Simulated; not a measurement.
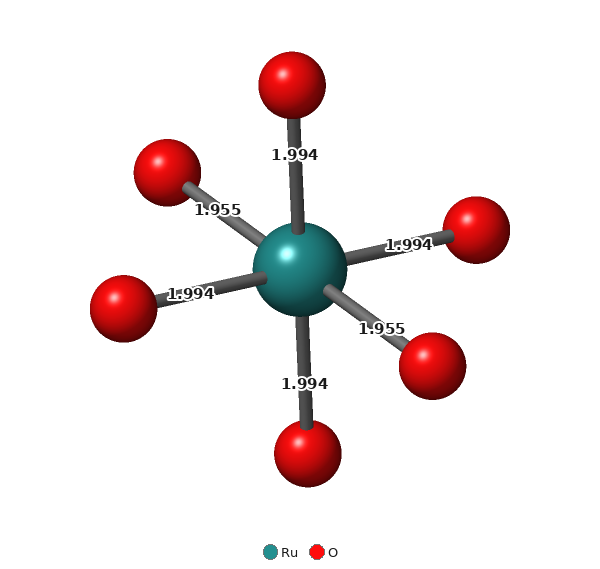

The surroundings of site Ru1 (at 0.000, 0.000, 0.000) in RuO$_{2}$ in space group P4_2/mnm, with bond lengths in Å.

The cell is taken from the geometry relaxed with DFT PBE, scalar-relativistic, plane waves, PAW.

```
CELL_PARAMETERS angstrom
4.52300 0.00000 0.00000
0.00000 4.52300 0.00000
0.00000 0.00000 3.11920
ATOMIC_POSITIONS crystal
Ru 0.00000 0.00000 0.00000
Ru 0.50000 0.50000 0.50000
O 0.30568 0.30568 0.00000
O 0.19432 0.80568 0.50000
O 0.69432 0.69432 0.00000
O 0.80568 0.19432 0.50000
```

Bond valence s = exp((R0 − d)/b), R0 fitted to published crystal structures with b = 0.37 Å, summed over all anions within 5 Å; R0 in Å: Ru4+–O 1.838; Ru5+–O 1.889.

Question: Which oxidation state of Ru do these bonds support?

Answer: With the Ru4+ parameters the computed sum is 2 × 0.729 + 4 × 0.656 = 4.08. With the Ru5+ parameters the computed sum is 2 × 0.837 + 4 × 0.753 = 4.68. The sum matches its own assumption best for Ru4+, which also balances the formula's charge.

Question: And over the whole structure?

Answer:
| site | x, y, z | formal valence | bond-valence sum | difference |
| --- | --- | --- | --- | --- |
| Ru1 | 0.000, 0.000, 0.000 | +4 | 4.19 | 0.19 |
| O1 | 0.306, 0.306, 0.000 | −2 | 2.09 | 0.09 |

These sums include all anions within 5 Å. The global instability index (root mean square of the differences over all atoms) is 0.13 v.u.: moderate strain, common in real structures. Cells relaxed with PBE tend to have slightly long bonds, which would lower such sums; a cell held at other lengths needn't follow.

Run time: a run of the PBE cell relaxation behind this (6 atoms in its input) took 77 s of wall time on one thread of Arm Neoverse V1, with a peak memory of 0.45 GiB. Command: `dft run input.yaml --threads 1 --pin off --max-ram 2560MiB --backend cpu --events-out ev --progress --plain --runs-dir out`. The host was shared, and the program was a development build.
